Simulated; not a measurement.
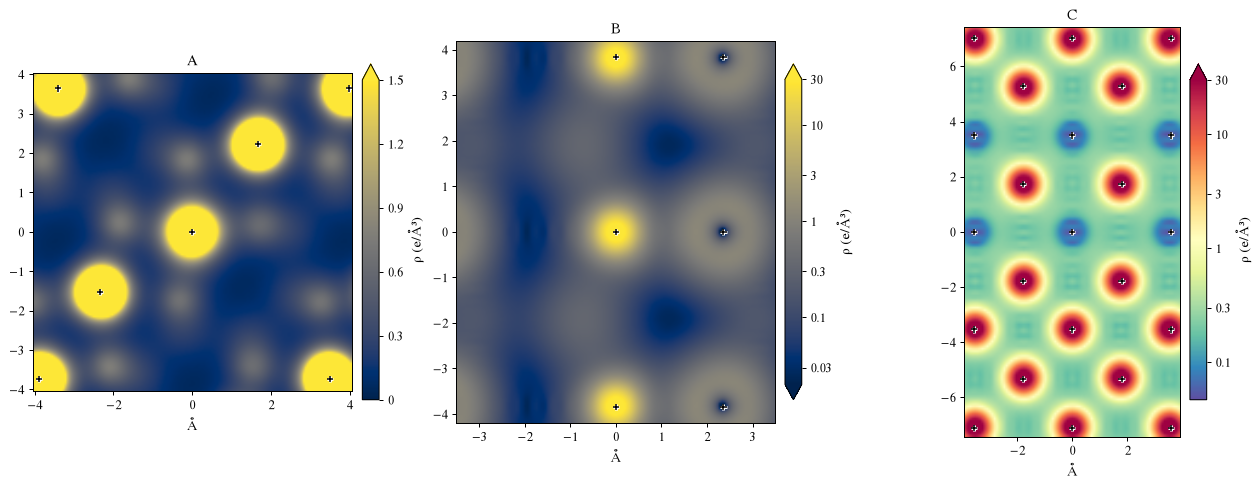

The valence electron density of 3 systems, each on a plane through atoms (crosses mark nuclei in the plane).

These are results of DFT PBE, scalar-relativistic, plane waves, PAW, not measurements.

System 1: ZnS, the (11̄0) plane of the conventional cell. Space group P6₃mc; a structure from a database of computed crystals, not necessarily the ambient phase.

System 2: AlNi₃ (interface cell), the (100) plane of the calculation cell. Computed without spin polarisation.

```cif
data_structure
_symmetry_space_group_name_H-M 'P 1'
_symmetry_Int_Tables_number 1
_cell_length_a 3.5667
_cell_length_b 3.5667
_cell_length_c 14.1481
_cell_angle_alpha 90.000
_cell_angle_beta 90.000
_cell_angle_gamma 90.000
_cell_volume 179.98
loop_
_atom_site_label
_atom_site_type_symbol
_atom_site_fract_x
_atom_site_fract_y
_atom_site_fract_z
_atom_site_occupancy
Al1 Al 0.00000 0.00000 0.00147 1
Ni1 Ni 0.00000 0.50000 0.12500 1
Ni2 Ni 0.50000 0.00000 0.12500 1
Ni3 Ni 0.50000 0.50000 0.99862 1
Al2 Al 0.00000 0.00000 0.24853 1
Ni4 Ni 0.00000 0.50000 0.37500 1
Ni5 Ni 0.50000 0.00000 0.37500 1
Ni6 Ni 0.50000 0.50000 0.25138 1
Ni7 Ni 0.00000 0.00000 0.49862 1
Ni8 Ni 0.00000 0.50000 0.62500 1
Ni9 Ni 0.50000 0.00000 0.62500 1
Al3 Al 0.50000 0.50000 0.50147 1
Ni10 Ni 0.00000 0.00000 0.75138 1
Ni11 Ni 0.00000 0.50000 0.87500 1
Ni12 Ni 0.50000 0.00000 0.87500 1
Al4 Al 0.50000 0.50000 0.74853 1
```

System 3: Ga₁₆NO₂₃ (cell charge −1, with a compensating background) (cell with a defect), the (100) plane of the calculation cell. 

```yaml
crystal:
  lattice:
    - [-5.05761, -2.92002, 4.54087]
    - [5.05761, -2.92002, 4.54087]
    - [0.00000, 5.84003, 4.54087]
  atoms:
    - { symbol: Ga, position: [0.86033, 0.85684, 0.85379] }
    - { symbol: Ga, position: [0.35360, 0.35905, 0.84785] }
    - { symbol: Ga, position: [0.35720, 0.85446, 0.35574] }
    - { symbol: Ga, position: [0.85636, 0.35481, 0.35641] }
    - { symbol: Ga, position: [0.64548, 0.64397, 0.64557] }
    - { symbol: Ga, position: [0.14826, 0.15252, 0.64131] }
    - { symbol: Ga, position: [0.14462, 0.64464, 0.14591] }
    - { symbol: Ga, position: [0.64147, 0.14659, 0.14356] }
    - { symbol: Ga, position: [0.14882, 0.14606, 0.14715] }
    - { symbol: Ga, position: [0.64578, 0.64540, 0.14205] }
    - { symbol: Ga, position: [0.64465, 0.14338, 0.64580] }
    - { symbol: Ga, position: [0.14384, 0.63395, 0.63915] }
    - { symbol: Ga, position: [0.35799, 0.36128, 0.36643] }
    - { symbol: Ga, position: [0.85609, 0.85835, 0.35500] }
    - { symbol: Ga, position: [0.85719, 0.35457, 0.85703] }
    - { symbol: Ga, position: [0.35303, 0.85323, 0.85431] }
    - { symbol: N, position: [0.25091, 0.39576, 0.60462] }
    - { symbol: O, position: [0.75148, 0.90091, 0.59794] }
    - { symbol: O, position: [0.75035, 0.40244, 0.09948] }
    - { symbol: O, position: [0.25092, 0.90254, 0.09783] }
    - { symbol: O, position: [0.40449, 0.60123, 0.24961] }
    - { symbol: O, position: [0.90287, 0.09907, 0.25040] }
    - { symbol: O, position: [0.90063, 0.60011, 0.75220] }
    - { symbol: O, position: [0.40764, 0.09089, 0.75258] }
    - { symbol: O, position: [0.60118, 0.24819, 0.40025] }
    - { symbol: O, position: [0.09736, 0.75075, 0.39915] }
    - { symbol: O, position: [0.09419, 0.24774, 0.90948] }
    - { symbol: O, position: [0.59895, 0.74999, 0.90133] }
    - { symbol: O, position: [0.75093, 0.59847, 0.40191] }
    - { symbol: O, position: [0.25193, 0.09363, 0.39730] }
    - { symbol: O, position: [0.24990, 0.60306, 0.90674] }
    - { symbol: O, position: [0.75089, 0.09664, 0.90374] }
    - { symbol: O, position: [0.40452, 0.74948, 0.59743] }
    - { symbol: O, position: [0.89723, 0.24715, 0.59898] }
    - { symbol: O, position: [0.90174, 0.75095, 0.09769] }
    - { symbol: O, position: [0.40206, 0.25512, 0.09549] }
    - { symbol: O, position: [0.60460, 0.40141, 0.75323] }
    - { symbol: O, position: [0.09975, 0.90486, 0.74525] }
    - { symbol: O, position: [0.09732, 0.40295, 0.25089] }
    - { symbol: O, position: [0.60010, 0.90269, 0.24946] }
```

Which map belongs to which system?

Answer. Panel A is system 3, Ga₁₆NO₂₃: the plane holds N and O. Panel B is system 1, ZnS: the plane holds Zn and S. Zn–S (2.36 Å): ρ is about 0.48 e/Å³ halfway. Panel C is system 2, AlNi₃: the plane holds Al and Ni. Al–Ni (2.50 Å): ρ at the midpoint is about 0.3 e/Å³.

Wall-clock times: PBE cell relaxation (4 atoms), 35 s on one thread of Arm Neoverse V2; PBE relaxation (40 atoms), 63 s on 4 threads of Intel Xeon Platinum 8124M (Skylake/Cascade Lake); PBE single point (16 atoms), 96 s on 4 threads of Arm Neoverse V1. Launch command of the longest: `dft run input.yaml --threads 4 --pin off --max-ram 12288MiB --backend cpu --events-out ev --progress --plain --runs-dir out`. Each time covers all that its run computed. The hosts were shared, and the program was a development build.
